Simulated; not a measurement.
System: Pd, space group Im-3m (No. 229).

The given structure:
```
CELL_PARAMETERS angstrom
-1.57228 1.57228 1.57228
1.57228 -1.57228 1.57228
1.57228 1.57228 -1.57228
ATOMIC_POSITIONS crystal
Pd 0.00000 0.00000 0.00000
```

Method: plane-wave DFT, no spin polarisation; energies at scaled volumes of the given cell, shape and fractions fixed, counted from the fit's minimum, third-order Birch-Murnaghan fit. Level: PBE0.

```csv
setting,value
k mesh,6×6×6
occupations,Fermi–Dirac
smearing width,0.05 eV
potentials,built-in PAW
wave cutoff,420 eV
density cutoff,1680 eV
```

Describe the result: the energy and pressure against volume. The volume takes the values 14.61, 14.93, 15.24, 15.55, 15.86, 16.17, 16.48 Å³/atom.

A third-order Birch–Murnaghan fit gives V0 = 14.89 Å³/atom, B0 = 182 GPa and B′ = 5.5. The energy is 3.10 meV/atom at volume 14.61 Å³/atom and 77.35 meV/atom at 16.48 Å³/atom; the lowest computed point is at volume 14.93 Å³/atom (0.04 meV/atom), and no other minimum shows. The pressure falls from 3.60 GPa at volume 14.61 Å³/atom to −13.94 GPa at 16.48 Å³/atom, and changes sign near 14.89 Å³/atom.

```json
{"volume (Å³/atom)": "14.61", "energy (meV/atom)": "3.10", "pressure (GPa)": "3.60"}
{"volume (Å³/atom)": "14.93", "energy (meV/atom)": "0.04", "pressure (GPa)": "-0.42"}
{"volume (Å³/atom)": "15.24", "energy (meV/atom)": "4.31", "pressure (GPa)": "-3.94"}
{"volume (Å³/atom)": "15.55", "energy (meV/atom)": "14.86", "pressure (GPa)": "-6.99"}
{"volume (Å³/atom)": "15.86", "energy (meV/atom)": "31.09", "pressure (GPa)": "-9.66"}
{"volume (Å³/atom)": "16.17", "energy (meV/atom)": "52.13", "pressure (GPa)": "-11.96"}
{"volume (Å³/atom)": "16.48", "energy (meV/atom)": "77.35", "pressure (GPa)": "-13.94"}
```

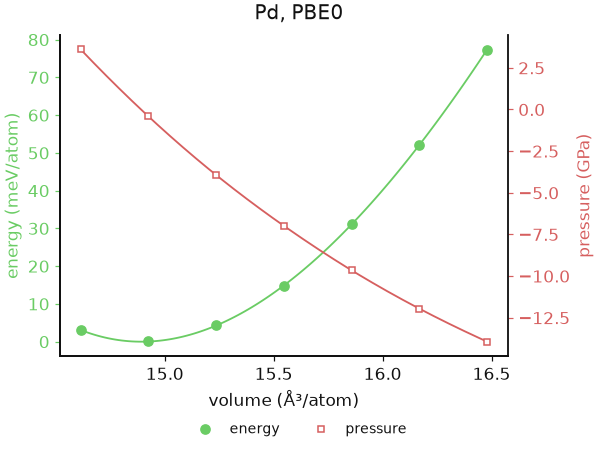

Limits of the calculation: coarse k mesh.

Cost: a run of the PBE0 equation of state behind this took 2 min (wall time) on 2 threads of Intel Xeon at 2.5 GHz (Skylake/Cascade Lake). The host was shared, so the time is rough. The program was a development build.
